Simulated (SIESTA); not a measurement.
## Energy of ZrS3 along an even scaling of the cell

System: ZrS3 (P2₁/m, 8 atoms in the cell).
Method: Kohn-Sham DFT of a periodic cell, PBEsol, PseudoDojo 0.4 standard, converted to PSML, no spin polarisation (SIESTA 5.4.2).

The 7 runs differ only in the geometry, by an even scaling of the cell at fixed fractional positions. The structure derives from a Materials Project entry.

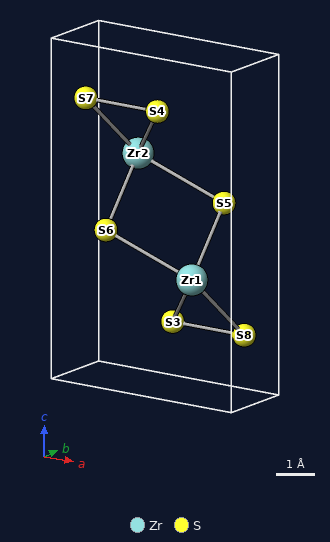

Figure 1. The structure of run 4 (ball-and-stick view of the cell of the calculation, seen slightly off an axis; atoms are numbered from 1 in the order of the input). An atom can appear more than once, as a periodic image.

## Input of run 4
```
SystemName                      ZrS3
SystemLabel                     ZrS3
NumberOfSpecies                 2
NumberOfAtoms                   8
%block ChemicalSpeciesLabel
  1  40 Zr
  2  16 S
%endblock ChemicalSpeciesLabel

LatticeConstant                 1.0 Ang
%block LatticeVectors
     5.1784842734     0.0000000000     0.0000000000
     0.0000000000     3.6516246600     0.0000000000
    -1.1882176588     0.0000000000     9.1208161970
%endblock LatticeVectors
AtomicCoordinatesFormat         Fractional
%block AtomicCoordinatesAndAtomicSpecies
     0.7152415500     0.2500000000     0.3482132700  1  Zr
     0.2847584500     0.7500000000     0.6517867300  1  Zr
     0.4766156600     0.7500000000     0.1761873800  2  S
     0.5233843400     0.2500000000     0.8238126200  2  S
     0.7621364200     0.7500000000     0.5527937500  2  S
     0.2378635800     0.2500000000     0.4472062500  2  S
     0.1257356200     0.2500000000     0.8240944100  2  S
     0.8742643800     0.7500000000     0.1759055900  2  S
%endblock AtomicCoordinatesAndAtomicSpecies

%block kgrid.MonkhorstPack
    4   0   0  0.0
    0   5   0  0.0
    0   0   2  0.0
%endblock kgrid.MonkhorstPack
XC.Functional                   GGA
XC.Authors                      PBEsol
PAO.BasisSize                   DZP
PAO.EnergyShift                 0.003 Ry
Mesh.Cutoff                     800 Ry
OccupationFunction              FD
ElectronicTemperature           0.05 eV
MaxSCFIterations                120
SCF.MustConverge                false
SCF.Mixer.Method                Pulay
SCF.Mixer.Weight                0.25
SCF.Mixer.History               8
SCF.DM.Tolerance                5.0e-05
SCF.H.Tolerance                 1.0e-03 eV
WriteForces                     true
Charge.Mulliken                 end
%block PAO.Basis
  Zr 5
  n=4 0 2
    3.497 0.000
  n=5 0 2
    8.986 0.000
  n=4 1 2
    4.065 0.000
  n=5 1 1
    8.986
  n=4 2 2
    7.326 0.000
%endblock PAO.Basis
```

Command:
```bash
siesta ZrS3.fdf > ZrS3.out 2>&1
```

Lattice vectors (Å) and fractional positions of run 4:
```
   5.178484    0.000000    0.000000
   0.000000    3.651625    0.000000
  -1.188218    0.000000    9.120816
Zr  0.715242  0.250000  0.348213
Zr  0.284758  0.750000  0.651787
S   0.476616  0.750000  0.176187
S   0.523384  0.250000  0.823813
S   0.762136  0.750000  0.552794
S   0.237864  0.250000  0.447206
S   0.125736  0.250000  0.824094
S   0.874264  0.750000  0.175906
```

Run 3 differs from it as follows:
```diff
-     5.1784842734     0.0000000000     0.0000000000
-     0.0000000000     3.6516246600     0.0000000000
-    -1.1882176588     0.0000000000     9.1208161970
+     5.1437282982     0.0000000000     0.0000000000
+     0.0000000000     3.6271163735     0.0000000000
+    -1.1802428034     0.0000000000     9.0596008210
```

## Results, with one run withheld

| run | volume per atom (Å³) | free energy per atom, from the lowest run given (meV) | pressure (GPa) | gap on the mesh (eV) |
| --- | --- | --- | --- | --- |
| 1 | 20.266 | 17.73 | 5.62 | 0.85 |
| 2 | 20.697 | 5.90 | 3.23 | 0.89 |
| 3 | 21.128 | ? | ? | ? |
| 4 | 21.559 | 0.00 | −0.88 | 0.95 |
| 5 | 21.990 | 4.78 | −2.63 | 0.97 |
| 6 | 22.422 | 14.02 | −4.21 | 1.00 |
| 7 | 22.853 | 27.29 | −5.63 | 1.02 |

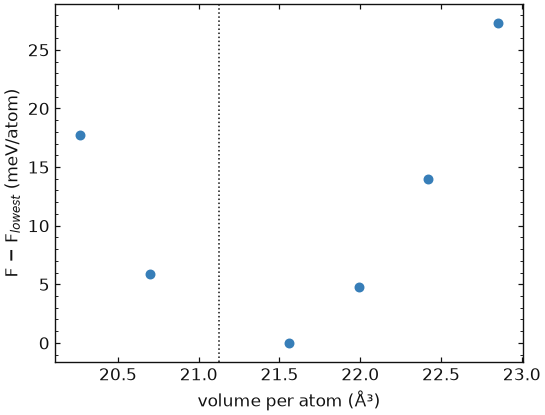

Figure 2. Free energy per atom of the runs given; the dotted line marks run 3.

Estimate the energy of run 3 from the others.

A cubic polynomial in V^(−2/3) (the Birch–Murnaghan form), fitted to the 6 runs given, misses them by at most 0.01 meV per atom. With x = V^(−2/3) − 0.12894 Å⁻², it reads F = 0.24071 − 1645.7 x + 8.4981e+05 x² + 7.3417e+05 x³ (meV per atom). At run 3 it gives 0.20 meV per atom, and the run itself gives 0.19. The slope of the fit gives a pressure −dF/dV of 1.06 GPa there, and the run prints 1.06 GPa. The fit has its minimum at 21.358 Å³ per atom, where V d²F/dV² gives 95.9 GPa. Cell shape and fractional positions are held, so this is the stiffness under even scaling; the relaxed bulk modulus wasn't computed and can be far lower in a crystal of layers, chains or molecules like this one. The gap on the mesh goes, without turning, from 0.85 eV in run 1 to 1.02 eV in run 7; run 3 has 0.92 eV. These are gaps of this functional on this mesh, which can miss the band edges; they aren't the measured gap.

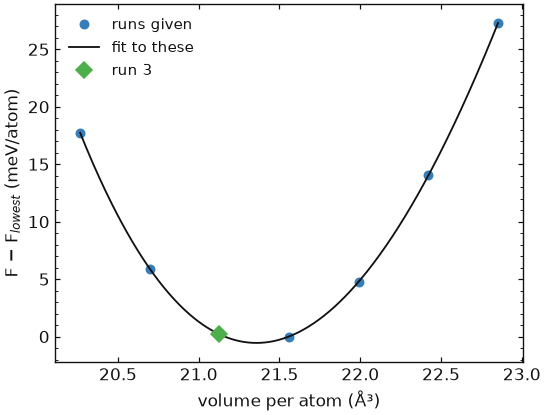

Figure 3. The fit and the withheld run.

## Some lines of the output (run 3)
```
[...]
outcell: Cell volume (Ang**3)        :    169.0241
stepf: Fermi-Dirac step function
siesta: Etot    =     -4558.680782
siesta: FreeEng =     -4558.680782
        iscf     Eharris(eV)        E_KS(eV)     FreeEng(eV)     dDmax    Ef(eV) dHmax(eV)
siesta: E_KS(eV) =            -4560.5623
siesta: E_KS - E_eggbox =     -4560.5623
siesta: Etot    =     -4560.562343
siesta: FreeEng =     -4560.562355
siesta:         Fermi =      -5.592740
siesta: Cell volume =        169.024077 Ang**3
    Orbital volume contribution        =           7.090672 eV
```

Notes: Points of doubt noted for this run: mulliken charges of long orbitals. With a small basis of atomic orbitals these values can differ much from converged plane-wave results.

Cost: 7 timed runs behind this (PBEsol single point; inputs of 8 atoms) took 2 to 2.4 min of wall time each (median 2.2 min), on one thread of Arm Neoverse V1. Launch command of the longest: `siesta < ZrS3.fdf > ZrS3.out 2>&1`. The hosts were shared, so the times are rough.
